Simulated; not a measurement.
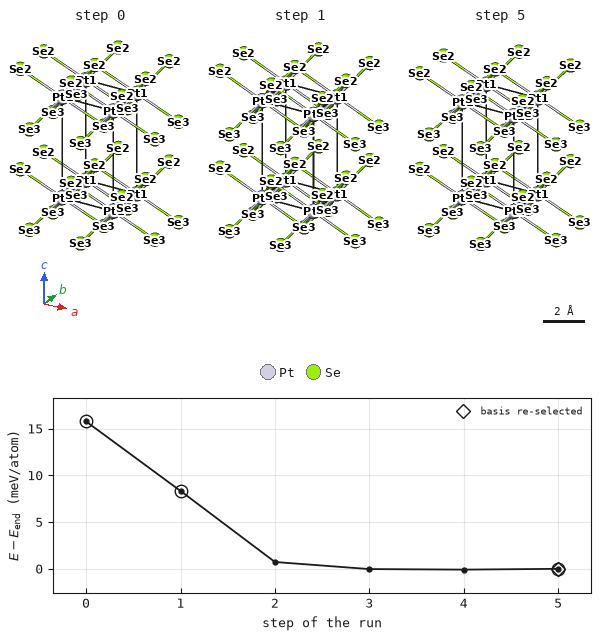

Frames of a relaxation of crystalline PtSe₂ (built on the measured structure type), marked on the history of the run. Style: ball-and-stick. Shown: the cell of the calculation, slightly off an axis.

Method: DFT, PBE-D3(BJ), plane waves, PAW.

Input
```yaml
crystal:
  lattice:
    - [3.724, 0.0, 0.0]
    - [-1.862, 3.2250786037, 0.0]
    - [0.0, 0.0, 5.062]
  atoms:
    - { symbol: Pt, position: [0.0, 0.0, 0.0] }
    - { symbol: Se, position: [0.3333333333, 0.6666666667, 0.25] }
    - { symbol: Se, position: [0.6666666667, 0.3333333333, 0.75] }
kpoints:
  mp_grid: { grid: [12, 12, 4] }
hamiltonian:
  xc: pbe
  dispersion: d3bj
scf:
  occupations: { method: fermi_dirac, width: 0.02 }
relax:
  f_tol: 0.005
  cell: {}
output:
  write_density: true
  write_potential: true
  elf: true
  volumetric_format: npy
```

Command:
```bash
dft run input.yaml --threads 2 --pin off --max-ram 2211MiB --backend cpu --events-out ev --progress --plain --runs-dir out
```

Describe the path.

Answer. The energy falls by 15.8 meV per atom in 4 accepted moves (5 points after the start). Largest force component: 0.58 eV/Å at the start, 0.00051 eV/Å at the end. The pressure goes from 3.48 to 0.03 GPa. At 1 point the geometry stayed and the basis and grid were re-selected for the new cell (energy shift of 0.1 meV per atom at most each time). The largest moves relative to the cell, 0.073 Å, are those of Se2 and Se3. Se3 goes along −c. Pt stays in place. The drawn cell changes as follows: a = b 3.724 → 3.771 Å (+1.3 %), c 5.062 → 4.825 Å (−4.7 %); the volume changes by −2.2 %. Among the contacts that change: Pt1–Se2 2.495 → 2.526 Å. The space group stays P-3m1 (No. 164). The run took of the order of 26 core-seconds on a shared host. Energy changes below include the shifts from bases selected anew. From step 0 to 1: Se atoms move most (0.12 Å), volume −2.5 %, energy −7.4 meV per atom. From step 1 to 5: Se atoms move most (0.04 Å), volume +0.3 %, energy −8.3 meV per atom.

```
step  E − E(0), meV/atom  largest force component, eV/Å  pressure, GPa  volume, Å³/atom                      note
   0                0.00                         0.5750           3.48           20.265                          
   1               -7.44                         0.4864          -1.29           19.759                          
   2              -15.04                         0.0517          -0.84           20.089                          
   3              -15.80                         0.0059           0.03           19.856                          
   4              -15.86                         0.0006           0.03           19.811                          
   5              -15.77                         0.0005           0.03           19.811  same geometry, new basis
```
